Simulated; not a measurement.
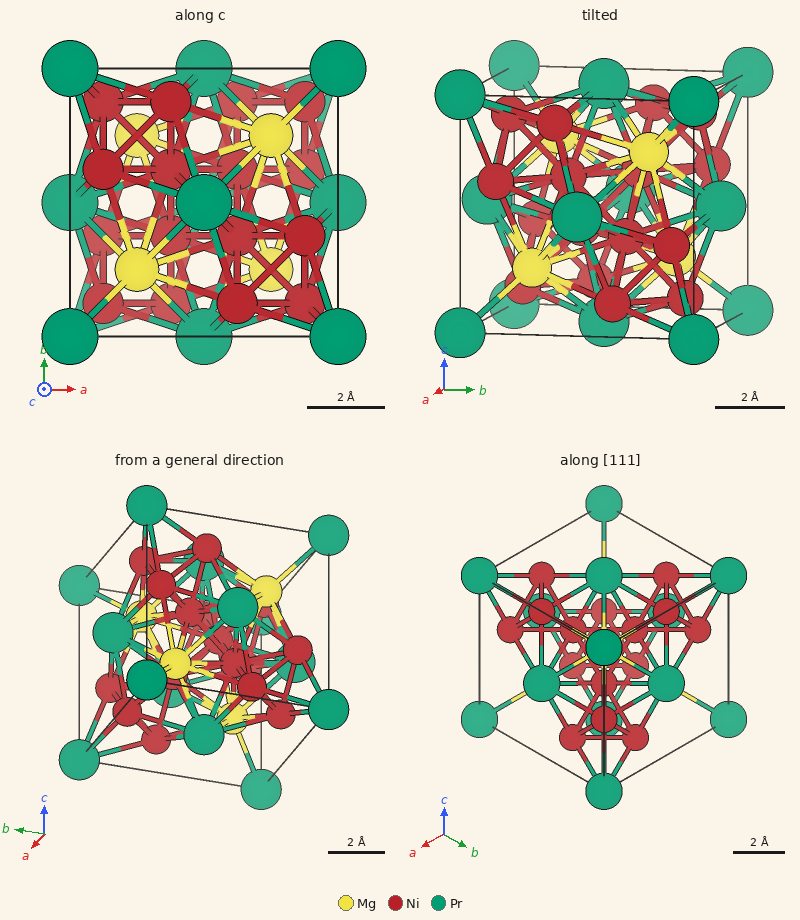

View along the c axis, slightly off an axis, from a general direction and along [111], drawn as a ball-and-stick model. One conventional unit cell is framed, with atoms on its boundary repeated.

Formula?

PrMgNi$_{4}$. The cell holds 4 Pr, 4 Mg, 16 Ni, counting shared atoms by their share.

Identify the Bravais lattice.

Face-centred cubic.

Describe the bonded network.

The bonds build a three-dimensional framework.

It goes back to a structure listed in the Materials Project. The geometry comes from a coarse first relaxation with the program, DFT PBE, scalar-relativistic, plane waves, PAW.

Time and hardware: the PBE cell relaxation behind this (6 atoms in its input) took 31 s (wall time) on 4 threads of Arm Neoverse V2, with a peak memory of 0.56 GiB. The host was shared, so the time is rough. The program was a development build.
